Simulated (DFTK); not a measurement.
# B2W (P6/mmm) in DFTK: reference runs

Aim: a first look at B2W with PBE, on the cell as given.

Program: DFTK 0.8.2. These are calculated values, not measurements. Logs are shortened: lines on timing, memory, paths and dates and some standing lists are left out, and cuts for length are marked.

### 1 The crystal as given

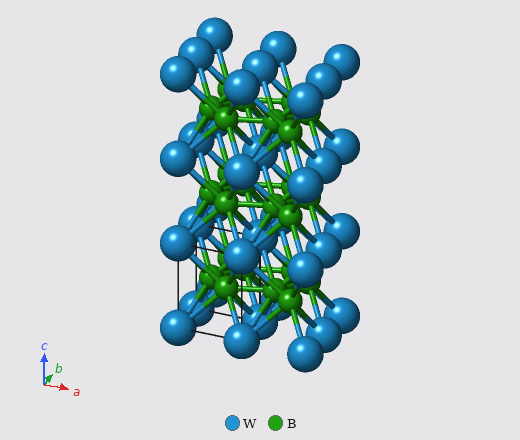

The structure, seen slightly off an axis (tungsten blue, boron green).

### 2 Single point, PBE

run.jl reads:

```julia
using DFTK
using PseudoPotentialData
using Unitful, UnitfulAtomic
using LinearAlgebra, Printf
include("save.jl")
disable_threading()

# lattice vectors are the columns
lattice = austrip(1u"Å") * [          3.02          -1.51            0.0;
                      0.0   2.6153967194            0.0;
                      0.0            0.0           3.05]
symbols   = [:W, :B, :B]
positions = [[0.0, 0.0, 0.0],
             [0.6666666667, 0.3333333333, 0.5],
             [0.3333333333, 0.6666666667, 0.5]]
pseudopotentials = PseudoFamily("dojo.nc.sr.pbe.v0_4_1.standard.upf")
elements = Dict(s => ElementPsp(s, pseudopotentials) for s in unique(symbols))
atoms    = [elements[s] for s in symbols]

build_model(lattice, positions; symmetries=true) =
    model_DFT(lattice, atoms, positions;
              functionals=PBE(),
              temperature=austrip(0.05u"eV"),
              smearing=Smearing.FermiDirac(),
              symmetries)
Ecut  = 38.0  # hartree
kgrid = [10, 10, 9]
tol   = 1e-6
to_GPa = ustrip(uconvert(u"GPa", 1u"hartree/bohr^3"))

model = build_model(lattice, positions)
basis = PlaneWaveBasis(model; Ecut, kgrid)
display(basis)
scfres = self_consistent_field(basis;
                               tol,
                               nbandsalg=AdaptiveBands(model; n_bands_converge=15))
display(scfres.energies)
@printf "Fermi level: %.6f eV\n" ustrip(auconvert(u"eV", something(scfres.εF, NaN)))
forces = compute_forces_cart(scfres)
println("Forces (eV/Å)")
for (s, f) in zip(symbols, forces)
    @printf "%-3s %12.6f %12.6f %12.6f\n" s ustrip.(auconvert.(u"eV/Å", f))...
end
stress = compute_stresses_cart(scfres)
println("Stress (GPa)")
display(round.(stress * to_GPa; digits=4))
println("Levels at the first k-point (eV): ", round.(ustrip.(auconvert.(u"eV", scfres.eigenvalues[1][1:scfres.n_bands_converge])); digits=4))
save_scf!(scfres; forces, stress)
```

Potentials or basis: dojo.nc.sr.pbe.v0_4_1.standard.upf (PBE).

The run is started by

```sh
> julia --threads=1 run.jl  # save.jl only writes the numbers to a file and isn't shown; printed stress counts tension as positive; times include loading and compiling
```

What it wrote:

```text
PlaneWaveBasis discretization:

    Ecut                 : 38.0 Ha
    fft_size             : (36, 36, 36), 46656 total points
    kgrid                : MonkhorstPack([10, 10, 9])
    num.   red. kpoints  : 900
    num. irred. kpoints  : 70

    Discretized Model(gga_x_pbe+gga_c_pbe, 3D):
        lattice (in Bohr)    : [5.70697   , -2.85349  , 0         ]
                               [0         , 4.94238   , 0         ]
                               [0         , 0         , 5.76366   ]
        unit cell volume     : 162.57 Bohr³

        atoms                : B₂W
        pseudopot. family    : PseudoFamily("dojo.nc.sr.pbe.v0_4_1.standard.upf")

        num. electrons       : 20
        spin polarization    : none
        temperature          : 0.0018375 Ha
        smearing             : DFTK.Smearing.FermiDirac()

        terms                : Kinetic()
                               AtomicLocal()
                               AtomicNonlocal()
                               Ewald(nothing)
                               PspCorrection()
                               Hartree()
                               Xc(gga_x_pbe, gga_c_pbe)
                               Entropy()
n     Energy            log10(ΔE)   log10(Δρ)   Diag   Δtime
---   ---------------   ---------   ---------   ----   ------
  1   -81.58651270786                   -0.63    5.9    8.16s
  2   -81.72359408586       -0.86       -1.26    3.1    4.80s
  3   -81.73039701307       -2.17       -1.77    3.4    5.14s
  4   -81.73050195134       -3.98       -2.44    1.1    3.21s
  5   -81.73052209721       -4.70       -3.08    2.9    4.84s
  6   -81.73052228488       -6.73       -4.07    2.5    4.51s
  7   -81.73052229921       -7.84       -4.53    4.2    5.14s
  8   -81.73052229980       -9.23       -5.26    2.0    4.01s
  9   -81.73052229983      -10.54       -5.81    3.0    4.81s
 10   -81.73052229983      -11.92       -6.56    2.5    4.32s
Energy breakdown (in Ha):
    Kinetic             25.0996222
    AtomicLocal         -43.7310790
    AtomicNonlocal      12.5910523
    Ewald               -67.5712851
    PspCorrection       2.2740072
    Hartree             8.8756586
    Xc                  -19.2681515
    Entropy             -0.0003471

    total               -81.730522299833
Fermi level: 19.749460 eV
Forces (eV/Å)
W       0.000000    -0.000000     0.000000
B      -0.000000     0.000000     0.000000
B       0.000000    -0.000000     0.000000
Stress (GPa)
3×3 StaticArraysCore.SMatrix{3, 3, Float64, 9} with indices SOneTo(3)×SOneTo(3):
 -32.0104    0.0       0.0
  -0.0     -32.0104    0.0
   0.0       0.0     -48.8216
Levels at the first k-point (eV): [-55.4427, -19.7768, -19.5167, -19.5167, 2.9418, 13.4441, 13.4441, 13.5648, 15.9753, 20.1442, 20.1442, 23.0953, 23.0953, 23.2252, 23.2252]
```

Run time: 1.9 min. Hardware: 1 thread of Intel Xeon 6975P-C (Granite Rapids), shared host; peak memory 1.9 GiB.

What came out:

* Free energy: -2224.0008 eV
* Pressure: 37.6 GPa
* Band gap on the k mesh: none (metal or under the smearing width)

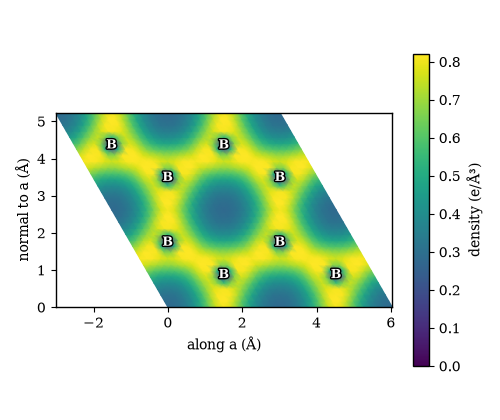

Electron density as the program wrote it (valence pseudo-density) in the ab plane at z = 0.500 (fractional), which holds B.

Caveat: a pressure of tens of GPa on the cell as given is suspect, and the run, the potentials or the cell itself is likely at fault. Spin-orbit coupling is left out, which matters for the levels of W.
